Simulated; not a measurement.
Single-point calculation, with input and output: MoS2 (part 2 of 2)

The same run, continued: MoS2 (C2/m, 9 atoms in the cell); DFT, PBEsol, dispersion d3bj, plane waves, PAW, PAW set soft_1, no spin polarisation; cutoff 420 eV, 14×14×3 k-mesh, Fermi–Dirac smearing of 5 eV. The structure derives from an entry of the Crystallography Open Database. Some settings of this run were made unusual or wrong on purpose.

Geometry of the input (Å; fractional positions):
```
-1.5399  -2.6672  0.0000
1.5399  -2.6672  0.0000
0.0000  -3.1117  19.3912
Mo 0.2462  0.2462  0.1494
Mo 0.4051  0.4051  0.4484
Mo 0.5640  0.5640  0.7474
S  0.6900  0.6900  0.5314
S  -0.1510  -0.1510  0.8304
S  0.5311  0.5311  0.2325
S  0.9612  0.9612  0.0664
S  0.1202  0.1202  0.3654
S  0.2791  0.2791  0.6643
```

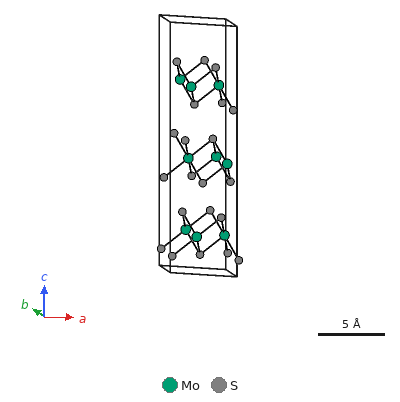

Figure 1. The input geometry (ball-and-stick view of the cell 2 times as large as that of the calculation, set on its symmetry axes, seen slightly off an axis). An atom can appear more than once, as a periodic image.

### Output, continued
```
  k-point 1: bands = ["-49.5973", "-49.5957", "-49.5957", "-24.0525", "-24.0475", "-24.0475", "-23.6319", "-23.6319", "-23.6304", "-23.6304", ... 114 levels left out ..., "40.2887", "40.3459", "40.5287", "40.5703", "40.6424", "40.7902", "40.8527", "41.5132", "41.5998", "41.9368", "42.2008", "42.5006", "42.6316", "42.7836", "43.1938", "43.3627", "43.6567", "44.0275", "44.7639", "45.1009", "45.1927", "45.6967", "45.8831", "45.9263", "45.9845", "46.1231", "46.3085", "46.7609", "46.8121",
      "46.9394", "47.0905", "47.4527", "47.4585", "47.4592", "47.4607", "47.9084", "48.0029", "48.4391", "49.3963", "49.4545", "49.5836", "49.6802", "49.7065", "49.7208", "49.7509", "49.8127", "50.2339", "51.1044", "51.4798", "51.5259", "51.8716", "52.3156", "52.4190", "52.8589", "53.2721", "53.2723", "53.5541", "54.9178", "54.9948", "55.1284", "55.8734", "56.0447", "56.0974", "57.2943", "57.4943", "57.7817", "57.8395", "57.9947", "58.5280",
      "58.5470", "58.5489", "59.1505", "59.2415", "59.3765", "59.4320", "59.6363", "59.6484", "59.6569", "59.8230", "60.0038", "60.0666", "60.3354", "60.3719", "60.8168", "60.9676", "61.5346", "61.7987", "61.8542", "61.9793", "62.3454", "62.6863", "62.6935", "62.9767", "63.0142", "63.1514", "63.1547", "63.1900", "63.6057", "63.7853", "63.7976", "63.9812", "64.1667", "64.2850", "64.3077", "65.0768", "65.1987", "65.3133", "65.4071", "65.9343",
      "66.3821", "66.7470", "66.8799", "67.1079", "67.1237", "67.3659", "67.3708", "67.6071", "67.6543", "67.9490", "68.0808", "68.2392", "68.4490", "68.7703", "68.9708", "69.5843", "69.6707", "69.7196", "69.7249", "69.8565", "70.2320", "70.7646", "70.9178", "70.9835", "71.0836", "71.6770", "72.2744", "72.3504", "72.7746", "72.8196", "73.0955", "73.1860", "73.6096", "73.9060", "74.1096", "74.1704", "74.2479", "74.3924", "74.8883", "75.1015",
      "75.1089", "75.1799", "75.3712", "75.6809", "76.1037", "76.2274", "76.2448", "76.4299", "76.6059", "76.8688", "76.8880", "76.9089", "77.2812", "77.2923", "77.3492", "77.8035", "78.2133", "78.3143", "78.3648", "78.3651", "78.3973", "78.7151", "78.8064", "78.9641", "79.0257", "79.1165", "79.1313", "79.2235", "79.2370", "79.3457", "79.6823", "79.7852", "79.8698", "79.9433", "80.0422", "80.3312", "80.4880", "80.5095", "80.7637", "80.9112",
      "81.0374", "81.1138", "81.3537", "81.4320", "81.5001", "81.6393", "81.7123", "81.7455", "81.8850", "82.0110", "82.1890"]
  k-point 2: bands = ["-49.5942", "-49.5925", "-49.5925", "-24.0463", "-24.0414", "-24.0414", "-23.6614", "-23.6598", "-23.6598", "-23.6385", ... 114 levels left out ..., "40.1134", "40.5297", "40.6890", "40.8179", "41.2399", "41.3234", "41.3762", "41.7822", "41.9055", "42.0073", "42.2901", "42.5107", "42.7563", "42.9222", "43.1776", "43.3240", "43.8216", "44.3040", "44.6501", "45.2617", "45.3668", "45.5050", "45.7854", "45.8821", "46.0305", "46.2373", "46.4473", "46.6049", "46.7044",
      "46.9391", "47.0888", "47.3960", "47.5354", "47.6203", "47.7489", "47.8651", "48.3314", "48.4086", "48.7208", "49.1771", "49.4982", "49.5737", "49.6340", "49.7116", "49.8928", "49.9716", "50.5012", "50.7875", "50.8964", "51.3816", "51.9675", "52.1488", "52.5085", "52.6522", "53.1401", "53.5297", "53.5941", "54.0895", "54.4644", "55.0829", "55.5171", "55.8845", "56.3007", "57.1532", "57.3606", "57.4504", "58.0006", "58.2589", "58.8030",
      "58.8229", "58.9168", "59.3273", "59.3688", "59.6488", "59.8636", "59.8752", "59.9060", "60.1011", "60.2188", "60.2576", "60.3273", "60.6178", "60.7834", "60.9076", "61.1549", "61.3110", "61.6482", "61.6868", "61.9516", "62.0267", "62.2119", "62.3338", "62.5953", "62.6678", "62.8827", "62.9224", "62.9904", "63.0810", "63.2182", "63.4176", "63.7432", "63.9778", "64.2880", "64.6687", "64.7683", "65.2173", "65.7401", "65.7986", "65.9491",
      "66.1259", "66.2297", "66.3565", "66.8677", "67.0329", "67.0827", "67.4320", "67.6550", "67.6961", "67.7863", "67.9738", "68.3147", "68.6152", "68.8255", "68.9898", "69.2051", "69.3183", "69.5629", "69.8109", "70.3560", "70.5284", "70.6118", "70.8117", "70.9644", "71.3937", "71.4406", "71.5475", "72.3793", "72.6592", "72.7966", "72.8996", "73.1028", "73.1995", "73.2720", "73.5659", "73.7139", "74.2467", "74.3834", "74.4145", "74.5478",
      "74.6524", "75.0169", "75.1880", "75.3625", "75.4599", "75.5389", "75.8982", "76.0076", "76.1246", "76.4622", "76.6637", "76.7277", "76.9060", "77.0024", "77.2489", "77.4472", "77.6440", "77.9139", "77.9403", "78.0613", "78.3280", "78.4559", "78.5244", "78.6346", "78.8327", "78.8671", "79.0456", "79.1941", "79.3194", "79.3937", "79.4744", "79.7262", "79.9594", "80.0748", "80.1576", "80.3567", "80.5009", "80.8473", "80.9066", "81.0092",
      "81.2876", "81.3451", "81.4809", "81.6131", "81.8225", "81.9431", "82.0012", "82.1152", "82.3035", "82.4049", "82.5392"]
  k-point 161: bands = ["-49.5339", "-49.5323", "-49.5323", "-24.2039", "-24.2021", "-24.2021", "-23.9268", "-23.9221", "-23.9221", "-23.7622", ... 114 levels left out ..., "40.3275", "40.3674", "40.3844", "40.5122", "41.1272", "41.4772", "41.9327", "42.2241", "42.6572", "42.8364", "42.8760", "43.1328", "43.3254", "43.4517", "43.4789", "43.6380", "43.9533", "43.9985", "44.4147", "44.4437", "44.6500", "44.9813", "44.9991", "45.0314", "45.7973", "46.0071", "46.0468", "46.1165", "46.4035",
      "46.5788", "46.8043", "46.9364", "47.1959", "47.3578", "47.5412", "47.6261", "47.7759", "47.8510", "48.1981", "48.4120", "48.6224", "49.2523", "49.4183", "49.5625", "49.8392", "50.0189", "50.5369", "50.7641", "50.9567", "51.2247", "51.4153", "51.4932", "51.5803", "51.5856", "51.7842", "52.5537", "52.7405", "53.0474", "53.0600", "53.4102", "53.6670", "54.1585", "54.5272", "54.7697", "54.8505", "55.1698", "55.6178", "55.9956", "56.4150",
      "56.5599", "57.1068", "57.1967", "57.3957", "57.5611", "58.2583", "58.5849", "58.9377", "59.0075", "59.4349", "59.4747", "59.5989", "59.7298", "59.9473", "60.0293", "60.0708", "60.3858", "60.5792", "60.7731", "61.1618", "61.2243", "61.5038", "61.5143", "61.7716", "61.7777", "61.8786", "62.1678", "62.3817", "62.4366", "62.4931", "62.9999", "63.0054", "63.0987", "63.1632", "63.3712", "63.4010", "63.8931", "64.1554", "64.5182", "64.5302",
      "64.6221", "65.1159", "65.3423", "65.4799", "65.6449", "65.8361", "65.8785", "66.4341", "66.5784", "66.7082", "67.1420", "67.1456", "67.5199", "67.7533", "68.1279", "68.2838", "68.3841", "68.5343", "68.9104", "69.2212", "69.5079", "69.5294", "69.6505", "69.8545", "69.9239", "70.1459", "70.6863", "70.8455", "71.4619", "71.6772", "72.0192", "72.2141", "72.3417", "72.4478", "72.5608", "72.8593", "73.2494", "73.4843", "73.5620", "73.5971",
      "73.6683", "73.7400", "73.9786", "74.2034", "74.3130", "74.3870", "74.5583", "74.8367", "74.9260", "75.2188", "75.2518", "75.2912", "75.5373", "75.9258", "76.0864", "76.1886", "76.5543", "76.6911", "77.0872", "77.1526", "77.6622", "78.0028", "78.2098", "78.3287", "78.6125", "78.6452", "78.6624", "79.1226", "79.3001", "79.3365", "79.4505", "79.8127", "80.0814", "80.2018", "80.3686", "80.5490", "80.7970", "80.8585", "80.9243", "81.2667",
      "81.6167", "81.6687", "81.6702", "81.9294", "82.0086", "82.4404", "82.4589", "82.8695", "82.9444", "83.3833", "83.4210"]
```

### What the run reported

- outcome: converged
- space group (tolerance 0.01 Å): C2/m (12)
- electrons treated: 78
- free energy: −20199.0720 eV
- Fermi energy: 10.001 eV
- gap on the k-point mesh: none (metallic)
- pressure: 102.68 GPa
- largest force (length of the vector): 8.869 eV/Å
- wall time: 39 s (CPU time 2.6 min)
- peak memory: 5.7 GiB

### Diagnosis

The input was spoiled on purpose: a smearing of electronvolts (`scf.occupations`). So wide a smearing fills empty bands and washes out gaps and moments. The program still converged, but the numbers can't be taken as results for the intended system. Warnings of the run: the PAW datasets were made with another functional.

Hardware: 4 threads of AMD EPYC 9B45 (Zen 5). The host was shared with other jobs. The program was a development build.
